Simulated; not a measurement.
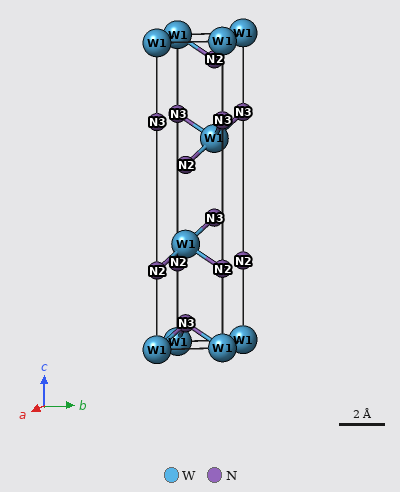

**Figure 1.** The starting structure (ball-and-stick view of the cell 3 times as large as that of the calculation, set on its symmetry axes, seen slightly off an axis; atoms are numbered from 1 in the order of the input).

# WN₂: geometry relaxation

- system: WN₂ (3 atoms in the cell)
- method: DFT PBEsol+D3(BJ), scalar-relativistic, plane waves, PAW, PAW set soft_1, no spin polarisation

The structure derives from an entry of the Crystallography Open Database. Figures and captions count atoms from 1; the log counts them from 0 in places.

Input file:
```yaml
crystal:
  lattice:
    - [1.4912347536, 0.8609647865, 4.589319633]
    - [-1.4912347536, 0.8609647865, 4.589319633]
    - [0.0, -1.7219295729, 4.589319633]
  atoms:
    - { symbol: W, position: [0.0, 0.0, 0.0] }
    - { symbol: "N", position: [0.2580377233, 0.2580377233, 0.2580377233] }
    - { symbol: "N", position: [0.7419622767, 0.7419622767, 0.7419622767] }
basis:
  ecutwfc: 520.0
kpoints:
  mp_grid: { grid: [18, 18, 18] }
hamiltonian:
  xc: pbesol
  pseudopotentials: { kind: paw, paw: { folder: soft_1 } }
  dispersion: d3bj
scf:
  occupations: { method: gaussian, width: 0.1 }
output:
  forces: true
  stress: true
  eigenvalues: true
  write_density: true
  write_potential: true
  elf: true
  volumetric_format: npy
relax:
  adjacent_minimum: "off"
  f_tol: 0.005
  max_steps: 80
  cell: { stress_tol: 0.05 }
```

Machine: 1 thread of Arm Neoverse N1, 98 GiB of memory available, shared host.

Launch command:
```bash
dft run input.yaml --threads 1 --pin off --max-ram 2048MiB --backend cpu --events-out ev --progress --plain --runs-dir out
```

Output:
```
Warning: [file] the record states the generating functional pbe (its physics header spells it `PBE`), which answers neither for hamiltonian.xc's functional nor for the pbesol family's — results may be inconsistent (PPs are generated against a specific XC)
Warning: [file] the record states the generating functional pbe (its physics header spells it `PBE`), which answers neither for hamiltonian.xc's functional nor for the pbesol family's — results may be inconsistent (PPs are generated against a specific XC)
basis.fft_grid_basis auto: the FFT boxes are laid along the combinations [[1, -1, 0], [0, 1, 0], [0, -1, 1]] of the cell's own vectors, 2.982, 4.902 and 2.982 Å long. The dense box has 24×40×24 points. Along the cell's own vectors, as sized, it would have 40×40×40, 2.78 times as many. Of the 12 symmetry operations that the crystal satisfies within crystal.symmetry.tolerance (time reversal apart; of a slab, those that keep its plane) the dense box along the cell's own vectors carries 12, and the one as laid loses 8 of those. basis.fft_grid_basis: typed keeps the cell's own vectors: state it where this run's energies or levels are differenced outside the engine with another run's, or held beside a run that keeps those vectors. Those combinations have planes normal to reciprocal vector 3, as the cell's own vectors have. Each planar average written beside output.write_density, output.write_potential has a row for each plane of the box: 24. The volumetric files lie along those combinations, not along the cell's own vectors: a cube or XSF file states them, and fields.json those of NumPy files.
Engine: dft, aarch64-unknown-linux-gnu
Pseudopotentials: kind: paw
Pseudopotential: W, paw, valence charge 14, recommended cutoff 420 eV (normal), [file]
Pseudopotential: N, paw, valence charge 5, recommended cutoff 420 eV (normal), [file]
Functional definition: PBEsol
  exchange = pbesol_x
  correlation = pbesol_c
Crystal: 3 atoms, lattice volume = 35.353 Å³
Basis set: ecut = 520 eV, 953 PW (Γ), FFT grids on a1−a2, a2, −a2+a3, exchange–correlation on 48×80×48 points (8 copies of the dense FFT grid, shifted against one another)
Bands: 16, of which v1, the nominal top of the filled ones, is band 12 counted from 1 (11 counted from 0)
Symmetry: 12 space group operations
Space group: R-3m (ITA 166), of the structure as read, at distance tolerance 3.3e-5 Å
k-points: 580 of 5832
Non-local potential: W, projectors of the file, l = 0: 3, l = 1: 2, l = 2: 2, l = 3: 1
Non-local potential: N, projectors of the file, l = 0: 2, l = 1: 2, l = 2: 1
PAW form: soft (Blöchl's): semilocal exchange-correlation on the pseudo side does not see the compensation charge
PAW frozen core: W, regenerated for the run's functional, and the local potential with it (the file was generated under x = pbe(κ = 0.804, μ = 0.2195149727645171), c = pbe(β = 0.06672455060314922))
PAW frozen core: N, regenerated for the run's functional, and the local potential with it (the file was generated under x = pbe(κ = 0.804, μ = 0.2195149727645171), c = pbe(β = 0.06672455060314922))
PAW one-centre angular grid: W, 590 points (default); XC on 64 Gauss nodes
PAW one-centre angular grid: N, 110 points (default); XC on 64 Gauss nodes
Initial density: superposition of atomic densities (chi_scale 0.1, normalization cell, long waves kept (reshape's long-wave potential 0.01 eV rms))
Initial wavefunctions: pseudopotential atomic-orbital guess
Functional: x = pbesol(κ = 0.804, μ = 0.12345679012345678), c = pbesol(β = 0.046)
SCF iter   1: F=—  HF=-11017.323012 eV  |F-HF|=—  |Δ(HF+E_count)|=         —  Δρ=1.52e-1  dr2=9.57e0  ethr=3.10e-3  ⟨swp⟩=5.9  Hψ=50759  notcnv=0
preconditioner: auto → none  [insulator: Δε(μ)=2.054 eV  Ē_g=11.034 eV  σ=0.100 eV  W_gap=1.00  n_scr=8 (ndim 8)  ℏωp=25.0 eV  f_vac=0.004  D(μ)=0.00/eV (n_scr^D=0)  ε∞_Penn≈6.1]
SCF iter   2: F=—  HF=-11015.284771 eV  |F-HF|=—  |Δ(HF+E_count)|=    2.04e0  Δρ=4.63e-2  dr2=8.61e-1  ethr=3.10e-3  ⟨swp⟩=3.0  Hψ=22446  notcnv=0
SCF iter   3: F=—  HF=-11015.122119 eV  |F-HF|=—  |Δ(HF+E_count)|=   1.63e-1  Δρ=9.44e-3  dr2=1.46e-2  ethr=3.10e-3  ⟨swp⟩=2.2  Hψ=14869  notcnv=0
SCF iter   4: F=—  HF=-11015.121668 eV  |F-HF|=—  |Δ(HF+E_count)|=   4.52e-4  Δρ=2.93e-3  dr2=1.20e-3  ethr=6.10e-5  ⟨swp⟩=2.4  Hψ=17345  notcnv=0
SCF iter   5: F=—  HF=-11015.121707 eV  |F-HF|=—  |Δ(HF+E_count)|=   3.94e-5  Δρ=4.73e-4  dr2=5.84e-5  ethr=4.99e-6  ⟨swp⟩=3.0  Hψ=16228  notcnv=0
SCF iter   6: F=—  HF=-11015.121705 eV  |F-HF|=—  |Δ(HF+E_count)|=   1.61e-6  Δρ=1.08e-4  dr2=1.07e-6  ethr=2.43e-7  ⟨swp⟩=2.0  Hψ=13447  notcnv=0
SCF iter   7: F=-11015.121706 eV  HF=-11015.121706 eV  |F-HF|=1.51e-9  |Δ(HF+E_count)|=   1.01e-6  Δρ=1.41e-5  dr2=3.22e-8  ethr=4.17e-10  ⟨swp⟩=12.0  Hψ=76474  notcnv=0
SCF 1 converged in 7 iterations: F = -11015.121706 eV  dr2 = 3.22e-8
  greatest PAW one-centre occupation: 0.999 electrons in one spin orbital (limit 2), on the W atom at site 0 (counted from 0), in its partial waves of l = 0
relax step   1: F+E_penalty+E_count = -11015.12170635 eV  Δ(F+E_penalty+E_count) = +0.000e0 eV  max|allowed force component| = 9.541e-3 eV/Å  Δτ_max = 0.0000 Å  P = +0.245 GPa  Ω = 35.353 Å³  (7 SCF iters, dr2 threshold 1.00e-7 eV, accepted)
Crystal: 3 atoms, lattice volume = 35.477 Å³
Initial density: handed on by an earlier stage of this run
Initial wavefunctions: those handed on with the density
iter 1 solved again at ethr=8.21e-7 eV; its pass at ethr=3.10e-3 eV (dr2=1.97e-4 eV) is discarded
SCF iter   1: F=—  HF=-11015.121762 eV  |F-HF|=—  |Δ(HF+E_count)|=         —  Δρ=6.46e-4  dr2=1.72e-4  ethr=8.21e-7  ⟨swp⟩=2.1  Hψ=65376  notcnv=0
preconditioner: auto → none  [metal: Δε(μ)=0.005 eV  Ē_g=9.928 eV  σ=0.100 eV  W_gap=0.03  n_scr=8 (ndim 8)  ℏωp=24.9 eV  f_vac=0.040  D(μ)=0.17/eV (n_scr^D=0)]
SCF iter   2: F=—  HF=-11015.121801 eV  |F-HF|=—  |Δ(HF+E_count)|=   3.94e-5  Δρ=8.71e-4  dr2=3.75e-4  ethr=7.18e-7  ⟨swp⟩=2.0  Hψ=13931  notcnv=0
SCF iter   3: F=—  HF=-11015.121739 eV  |F-HF|=—  |Δ(HF+E_count)|=   6.21e-5  Δρ=2.62e-4  dr2=2.60e-5  ethr=7.18e-7  ⟨swp⟩=2.5  Hψ=12734  notcnv=0
SCF iter   4: F=—  HF=-11015.121736 eV  |F-HF|=—  |Δ(HF+E_count)|=   3.50e-6  Δρ=2.49e-5  dr2=1.06e-7  ethr=6.48e-10  ⟨swp⟩=9.4  Hψ=77671  notcnv=0
SCF iter   5: F=-11015.121736 eV  HF=-11015.121736 eV  |F-HF|=1.82e-11  |Δ(HF+E_count)|=   4.23e-8  Δρ=5.38e-6  dr2=5.84e-9  ethr=4.42e-10  ⟨swp⟩=7.0  Hψ=61000  notcnv=0
SCF 2 converged in 5 iterations: F = -11015.121736 eV  dr2 = 5.84e-9
relax step   2: F+E_penalty+E_count = -11015.12173576 eV  Δ(F+E_penalty+E_count) = -2.941e-5 eV  max|allowed force component| = 8.176e-3 eV/Å  Δτ_max = 0.0030 Å  P = -0.053 GPa  Ω = 35.477 Å³  energy of the carried Pulay correction = -1.104e-5 eV  (5 SCF iters, dr2 threshold 1.55e-7 eV, accepted)
Crystal: 3 atoms, lattice volume = 35.452 Å³
iter 1 solved again at ethr=9.04e-9 eV; its pass at ethr=3.10e-3 eV (dr2=2.17e-6 eV) is discarded
SCF iter   1: F=—  HF=-11015.121750 eV  |F-HF|=—  |Δ(HF+E_count)|=         —  Δρ=8.60e-5  dr2=2.03e-6  ethr=9.04e-9  ⟨swp⟩=2.0  Hψ=65198  notcnv=0
preconditioner: auto → none  [metal: Δε(μ)=0.011 eV  Ē_g=9.933 eV  σ=0.100 eV  W_gap=0.06  n_scr=8 (ndim 8)  ℏωp=24.9 eV  f_vac=0.039  D(μ)=0.17/eV (n_scr^D=0)]
SCF iter   2: F=—  HF=-11015.121750 eV  |F-HF|=—  |Δ(HF+E_count)|=   3.03e-8  Δρ=7.60e-5  dr2=2.65e-6  ethr=8.48e-9  ⟨swp⟩=2.0  Hψ=13658  notcnv=0
SCF iter   3: F=—  HF=-11015.121750 eV  |F-HF|=—  |Δ(HF+E_count)|=   3.74e-7  Δρ=3.68e-5  dr2=4.77e-7  ethr=8.48e-9  ⟨swp⟩=2.1  Hψ=13244  notcnv=0
SCF iter   4: F=—  HF=-11015.121750 eV  |F-HF|=—  |Δ(HF+E_count)|=   5.21e-8  Δρ=1.16e-5  dr2=3.69e-8  ethr=1.99e-9  ⟨swp⟩=1.6  Hψ=10007  notcnv=0
SCF iter   5: F=-11015.121750 eV  HF=-11015.121750 eV  |F-HF|=1.20e-10  |Δ(HF+E_count)|=   1.32e-9  Δρ=1.94e-6  dr2=5.54e-10  ethr=1.06e-10  ⟨swp⟩=8.1  Hψ=52082  notcnv=0
SCF 3 converged in 5 iterations: F = -11015.121750 eV  dr2 = 5.54e-10
relax step   3: F+E_penalty+E_count = -11015.12174999 eV  Δ(F+E_penalty+E_count) = -1.423e-5 eV  max|allowed force component| = 6.175e-4 eV/Å  Δτ_max = 0.0009 Å  P = +0.006 GPa  Ω = 35.452 Å³  energy of the carried Pulay correction = -8.791e-6 eV  (5 SCF iters, dr2 threshold 2.55e-8 eV, accepted)
Initial wavefunctions: pseudopotential atomic-orbital guess (no wavefunctions were taken with the density)
iter 1 solved again at ethr=6.73e-8 eV; its pass at ethr=3.10e-3 eV (dr2=1.61e-5 eV) is discarded
SCF iter   1: F=—  HF=-11015.121754 eV  |F-HF|=—  |Δ(HF+E_count)|=         —  Δρ=3.72e-5  dr2=8.94e-9  ethr=6.73e-8  ⟨swp⟩=3.5  Hψ=77402  notcnv=0
SCF iter   2: F=—  HF=-11015.121758 eV  |F-HF|=—  |Δ(HF+E_count)|=   3.96e-6  Δρ=1.86e-5  dr2=2.29e-9  ethr=3.73e-11  ⟨swp⟩=3.0  Hψ=19860  notcnv=0
SCF iter   3: F=—  HF=-11015.121759 eV  |F-HF|=—  |Δ(HF+E_count)|=   1.37e-6  Δρ=1.21e-6  dr2=6.83e-10  ethr=9.55e-12  ⟨swp⟩=2.0  Hψ=13794  notcnv=0
SCF iter   4: F=—  HF=-11015.121759 eV  |F-HF|=—  |Δ(HF+E_count)|=   2.00e-9  Δρ=7.16e-7  dr2=2.07e-10  ethr=2.84e-12  ⟨swp⟩=2.0  Hψ=12707  notcnv=0
SCF iter   5: F=-11015.121759 eV  HF=-11015.121759 eV  |F-HF|=1.09e-11  |Δ(HF+E_count)|=  2.00e-11  Δρ=1.86e-7  dr2=9.22e-12  ethr=1.00e-12  ⟨swp⟩=5.1  Hψ=45204  notcnv=0
SCF 4 converged in 5 iterations: F = -11015.121759 eV  dr2 = 9.22e-12
relax step   4: F+E_penalty+E_count = -11015.12175897 eV  Δ(F+E_penalty+E_count) = -8.981e-6 eV  max|allowed force component| = 6.265e-4 eV/Å  Δτ_max = 0.0000 Å  P = +0.005 GPa  Ω = 35.452 Å³  stress off target by 6.45e-3 GPa  SCF on the basis re-selected at this cell (its energy is not comparable with the rows above)  (5 SCF iters)
```

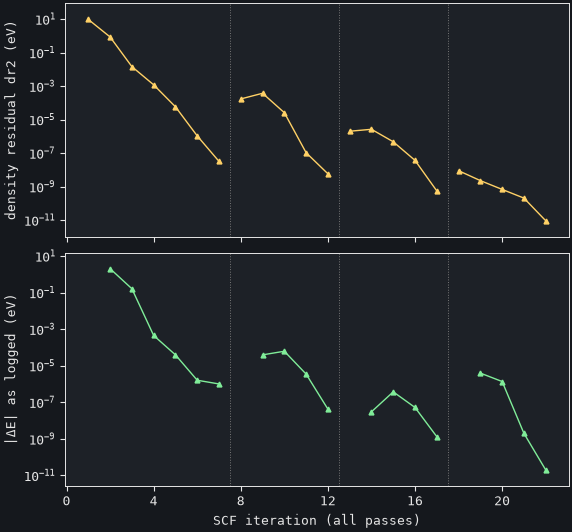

**Figure 2.** Convergence of the self-consistent field: density residual dr2 and size of the energy change against the SCF iteration. The dotted lines part the SCF passes of the relaxation: geometry steps, rejected trials and re-solves on a re-selected basis. The passes take 7, 5, 5 and 5 iterations.

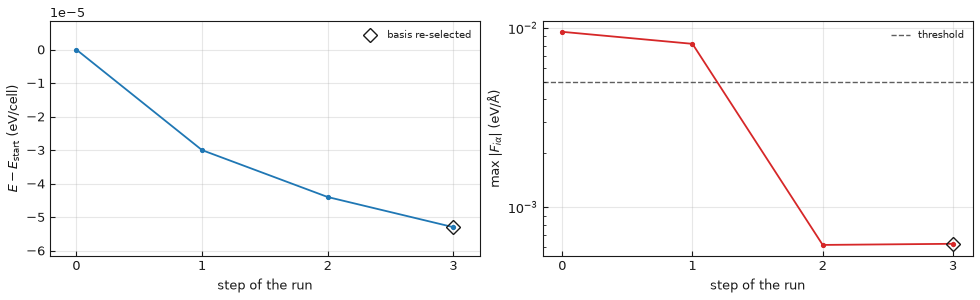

**Figure 3.** Progress of the relaxation, step by step (the first geometry is step 0 here and step 1 in the log). After 2 geometry steps the energy has fallen by next to nothing (0.0 meV per cell of the calculation). The largest force component goes from 0.0095 to 0.00063 eV/Å. The pressure goes from 0.25 to 0.01 GPa. The atoms keep their places relative to the cell (all moves are under 0.005 Å). Cell: a = b 2.982 → 2.983 Å (0.0 %), c 13.768 → 13.801 Å (+0.2 %). Volume +0.3 %. The space group stays R-3m (No. 166). A last SCF at the same geometry on a re-selected plane-wave basis shifts the energy by next to nothing (0.0 meV per cell of the calculation).

```
basis re-selected at this cell: Δ(F+E_penalty+E_count) = -8.981e-6 eV, ΔP = -0.000 GPa vs the last step (what re-selecting the basis moved, of the pressure what is left beyond the Pulay correction that the steps carried, after the strain that the cell walked since its last selection, with what the two solves' SCF thresholds leave and, on support functions, any second-order correction that the steps lacked; it is no measure of the basis error at this ecutwfc). This SCF's stress stands 6.45e-3 GPa from its target on what of the cell is left free (relax.cell.stress_tol is 5.00e-2 GPa) and its largest allowed force component is 6.26e-4 eV/Å (relax.f_tol is 5.00e-3 eV/Å): within both
SCF converged after 5 iterations
Free energy (F): -11015.121759 eV
Harris-Foulkes:  -11015.121759 eV  (|F-HF|=1.09e-11)
Internal energy: -11015.120917 eV  (E = F + TS)
E sigma→0 (E₀):  -11015.121338 eV
Entropy (-TS):   -0.000842 eV (-0.281 meV/atom)
Fermi energy:    12.110159 eV
--- Per-component energies (eV) ---
  E_band       = -200.643721
  E_kinetic    = 672.647143
  E_local      = -1561.086933  (includes V_loc(G=0)·N_el)
  E_nonlocal   = 48.375414
  E_hartree    = 610.632820
  E_xc         = -381.499434
  E_vxc        = -378.032481  (∫ρ·V_xc dr)
  E_paw        = -8696.703719  (= ΣΔE_a)
  E_vpaw       = -203.812549  (= ΣTr[D̂ρ^β])
  E_aug_tail   = 0.000009  (compensation charges beyond the density's cutoff)
  E_ewald      = -1707.034259
  E_disp       = -0.730013  (pairwise vdW)
  E_core_change = 0.278055  (= ΣΔE_core)
  E_smearing   = -0.000842  (= −TS)
  E_closure    = -0.000000  (closes the sum)
  Σ components = -11015.121759   (vs F -11015.121759, Δ=0.00e0)
--- Forces (eV/Å), atoms counted from 1 ---
  atom   1  W      0.00000000    -0.00000000    -0.00000000
  atom   2  N     -0.00000000    -0.00000000    -0.00062650
  atom   3  N      0.00000000     0.00000000     0.00062650
  max |Σ_I F_I| component: 1.85e-17 eV/Å
--- Stress (GPa, compression-positive) ---
        0.006452       0.000000      -0.000000
        0.000000       0.006452      -0.000000
       -0.000000      -0.000000       0.003556
  P = ⅓ Tr σ = 0.0055 GPa (0.055 kbar)
--- Band table (eV; the first three rows and the last of 580) ---
  k-point 0: bands = ["-63.1430", "-27.3340", "-27.1237", "-27.1237", "-4.6719", "-0.6401", "5.2500", "5.8715", "5.8715", "11.7350", "11.7350", "11.7753", "12.1112", "12.1112", "15.4703", "19.7372"]
  k-point 1: bands = ["-63.1417", "-27.3302", "-27.1469", "-27.1287", "-4.5930", "-0.7179", "5.3196", "5.9117", "5.9305", "11.1098", "11.2621", "11.7937", "12.5950", "12.6118", "15.4795", "19.7429"]
  k-point 2: bands = ["-63.1378", "-27.3191", "-27.2129", "-27.1430", "-4.3648", "-0.9288", "5.4989", "6.0457", "6.0987", "10.2350", "10.7077", "11.8486", "13.0548", "13.2447", "15.5060", "19.2518"]
  k-point 579: bands = ["-63.1430", "-27.3362", "-27.1238", "-27.1238", "-4.4373", "-1.2095", "5.9070", "5.9070", "6.8109", "9.6174", "11.6074", "11.6074", "12.1455", "12.1455", "15.4633", "20.1284"]
--- Relaxed structure (3 steps of the walk, 3 accepted, 1 SCFs on fresh bases) ---
  F+E_penalty+E_count = -11015.12175897 eV   max|allowed force component| = 6.265e-4 eV/Å   (the final SCF, on the basis selected at the relaxed cell)
  cell:  # Å, volume = 35.4517 Å³
    - [1.4915348185232622, 0.8611380289968116, 4.600225121546443]
    - [-1.4915348185232622, 0.8611380289968116, 4.600225121546443]
    - [6.056812908485469e-34, -1.7222760579435032, 4.600225121555825]
  atoms:
    - { symbol: W, position: [-2.5508400280533064e-32, -2.539270338991065e-32, 5.090613078495298e-32] }
    - { symbol: N, position: [0.25819382289288284, 0.25819382289288284, 0.25819382289288284] }
    - { symbol: N, position: [0.7418061771071169, 0.7418061771071169, 0.741806177107117] }
```

Trajectory as extended XYZ (Å, eV, eV/Å), 4 frames, from step=1 to step=4:
```
3
Lattice="1.4912 0.8610 4.5893 -1.4912 0.8610 4.5893 0.0000 -1.7219 4.5893" Properties=species:S:1:pos:R:3:forces:R:3 step=1 energy=-11015.12171 pressure_GPa=0.25
W     0.0000    0.0000    0.0000    0.0000   0.0000   0.0000
N     0.0000    0.0000    3.5527    0.0000   0.0000  -0.0095
N     0.0000    0.0000   10.2153    0.0000   0.0000   0.0095
3
Lattice="1.4919 0.8614 4.6012 -1.4919 0.8614 4.6012 0.0000 -1.7227 4.6012" Properties=species:S:1:pos:R:3:forces:R:3 step=2 energy=-11015.12174 pressure_GPa=-0.05
W     0.0000    0.0000    0.0000    0.0000   0.0000   0.0000
N     0.0000    0.0000    3.5649    0.0000   0.0000  -0.0082
N     0.0000    0.0000   10.2387    0.0000   0.0000   0.0082
3
Lattice="1.4915 0.8611 4.6002 -1.4915 0.8611 4.6002 0.0000 -1.7223 4.6002" Properties=species:S:1:pos:R:3:forces:R:3 step=3 energy=-11015.12175 pressure_GPa=0.01
W     0.0000    0.0000    0.0000    0.0000   0.0000   0.0000
N     0.0000    0.0000    3.5632    0.0000   0.0000  -0.0006
N     0.0000    0.0000   10.2374    0.0000   0.0000   0.0006
3
Lattice="1.4915 0.8611 4.6002 -1.4915 0.8611 4.6002 0.0000 -1.7223 4.6002" Properties=species:S:1:pos:R:3:forces:R:3 step=4 energy=-11015.12176 pressure_GPa=0.01
W     0.0000    0.0000    0.0000    0.0000   0.0000   0.0000
N     0.0000    0.0000    3.5632    0.0000   0.0000  -0.0006
N     0.0000    0.0000   10.2374    0.0000   0.0000   0.0006
```

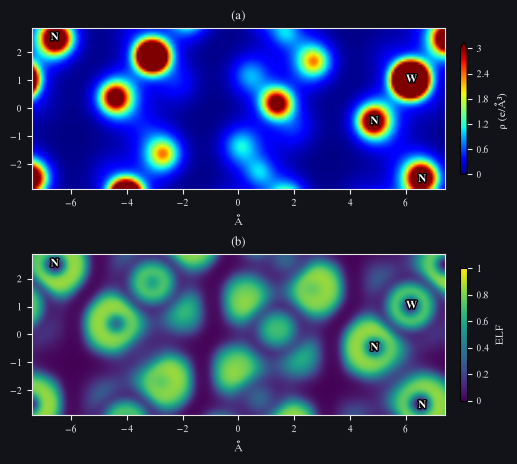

**Figure 4.** (a) valence charge density (pseudo); (b) ELF on the (111) plane of the conventional cell. The section cuts through W and N sites. W–N (2.01 Å): ρ at the midpoint is about 0.95 e/Å³; the ELF peaks at about 0.80 in the valence shell of N, 0.6 Å from its nucleus, and drops to about 0.30 between the two atoms. Away from the nuclei the density in this plane falls to 0.01 e/Å³ at its lowest. The strong features right at W lie inside the PAW spheres (semicore, d or f shells) and say nothing about bonding. Core electrons are frozen (PAW), so the fields are smoothed inside the atomic spheres.

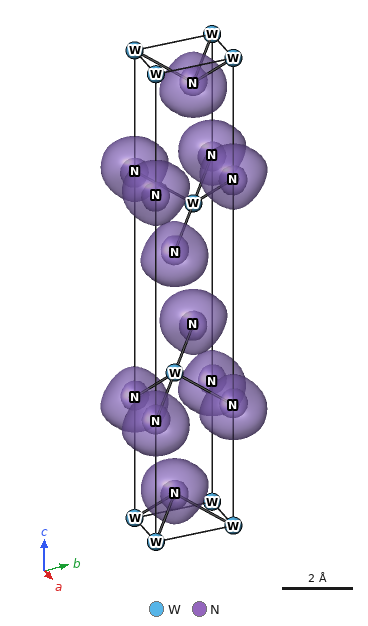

**Figure 5.** Isosurface of the electron localisation function at 0.65 (purple), seen slightly off an axis. Core shells and regions of very low density are left out. Sticks mark near contacts. The outline is the cell set on symmetry axes. Values along the shortest contacts: W–N (2.01 Å): the ELF peaks at about 0.80 in the valence shell of N, 0.6 Å from its nucleus, and drops to about 0.30 between the two atoms.

Key numbers:

```json
{"quantity": "outcome", "value": "converged"}
{"quantity": "space group (tolerance 0.01 Å)", "value": "R-3m (166)"}
{"quantity": "electrons treated", "value": "24"}
{"quantity": "free energy", "value": "−11015.1218 eV"}
{"quantity": "Fermi energy", "value": "12.110 eV"}
{"quantity": "gap on the k-point mesh", "value": "0.01 eV"}
{"quantity": "pressure", "value": "0.01 GPa"}
{"quantity": "final volume", "value": "35.45 Å³"}
{"quantity": "largest force (length of the vector) at the end", "value": "0.001 eV/Å"}
{"quantity": "final cell", "value": "a = 4.912 Å, b = 4.912 Å, c = 4.912 Å, α = 35.35°, β = 35.35°, γ = 35.35°"}
{"quantity": "wall time", "value": "3.8 min"}
{"quantity": "peak memory", "value": "0.67 GiB"}
```

Notes:

Warnings of the run: the PAW datasets were made with another functional. Spin–orbit coupling is left out, which matters for W.
